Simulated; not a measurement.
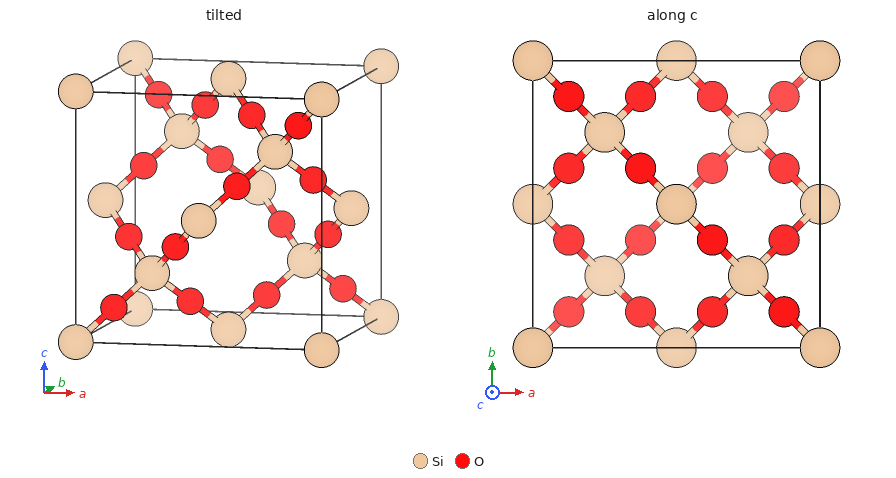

Structure drawing (ball-and-stick), viewed slightly off an axis and along the c axis. The conventional unit cell is drawn as a box. Cell: a = 7.20 Å, b = 7.20 Å, c = 7.20 Å, α = 90.00°, β = 90.00°, γ = 90.00°.

About the cell: it is a structure as deposited in the Crystallography Open Database, scaled to 103.4 % of the listed volume, and it is unrelaxed. It was run through an electronic-structure code as a DFT input.

### Summary of the structure:

Its composition is SiO2. The lattice is face-centred cubic and the space group Fd-3m (No. 227). The cell has 24 atoms, namely 8 Si, 16 O. The coordination shell of Si holds four O in a tetrahedral arrangement at about 1.6 Å. The O atoms are each bonded to two Si in a linear arrangement at about 1.6 Å. The bonds build a three-dimensional framework.

Method used: DFT, PAW plane waves, r2SCAN. It ran with a cutoff energy of 500 eV, k-points about 0.25 Å⁻¹ apart, Fermi-Dirac smearing of 0.1 eV, no spin polarisation.

### Metal or not?

An insulator at this level, with a gap of 6.16 eV on the k-mesh.

### State the Bader charges by element.

Si +3.40 e; O -1.70 e.

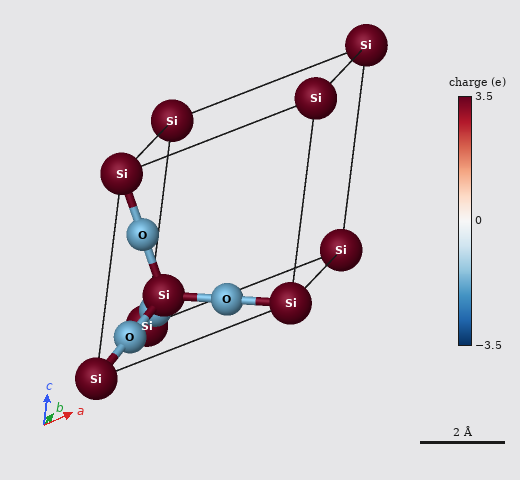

The atoms coloured by those charges. The run's cell of 6 atoms is drawn, so axes and origin can differ from the first picture.

### Does the calculation find this structure at rest?

No. All forces vanish to within 0.01 eV/Å. The pressure is 15.4 GPa, so the cell would expand.

The run behind this (6 atoms in its input) took 1.7 min on one thread (processor not recorded). The program was a development build.
